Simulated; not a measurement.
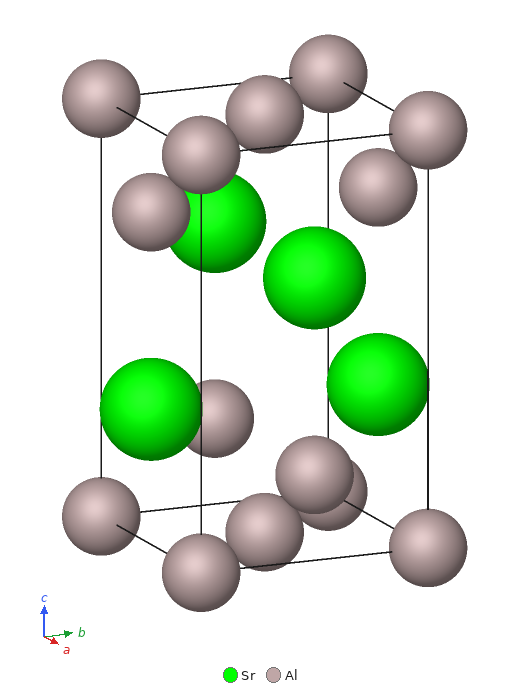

Spheres-only drawing of the structure, looking slightly off an axis. One conventional unit cell is outlined, and atoms on its boundary appear in each equivalent place. Cell: a = 4.50 Å, b = 4.50 Å, c = 7.83 Å, α = 90.00°, β = 90.00°, γ = 90.00°.

The structure was taken from a structure listed in the Materials Project. Earlier steps of the study may have refined or changed the cell and positions. The program was used for an electronic-structure calculation on it.

### Give a description of the structure.

The structure is one of SrAl2. Its lattice is primitive tetragonal, its space group P4/nmm (No. 129). Counting shared atoms by their share gives 2 Sr, 4 Al, or 6 atoms. Sr bonds to nine Al at about 3.3 to 3.7 Å. Al takes two kinds of site: 2a with four Sr and four Al (about 3.4 Å to Sr, 2.8 Å to Al); 2c with five Sr and four Al (about 3.3 to 3.7 Å to Sr, 2.8 Å to Al).

The calculation used DFT r2SCAN, scalar-relativistic, plane waves, PAW, with a basis cut at 500 eV, an 8×8×6 grid in reciprocal space, Gaussian smearing of 0.1 eV, no spin polarisation.

### Is it conducting or gapped at this level?

A metal: bands cross the Fermi level.

### How are the electrons shared out in a Bader analysis?

Sr +1.27 e; Al -0.89 to -0.38 e.

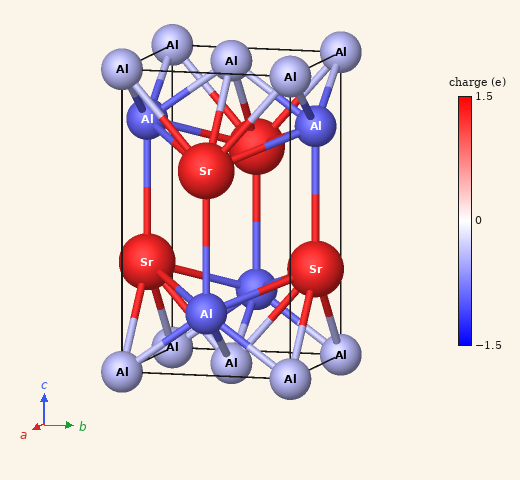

The atoms coloured by those charges. The run's cell of 6 atoms is drawn.

### Do the forces and the stress vanish for this geometry?

No. The largest force is 0.08 eV/Å, on Al. The pressure is -0.3 GPa, so the cell would contract.

Timing: the r2SCAN single point behind this (6 atoms in its input) took 1.9 min of wall time on one thread of Intel Xeon 6975P-C (Granite Rapids). Launch command: `dft run input.yaml --threads 1 --pin off --max-ram 2560MiB --backend cpu --events-out ev --progress --plain --runs-dir out`. The host was shared with other jobs. The program was a development build.
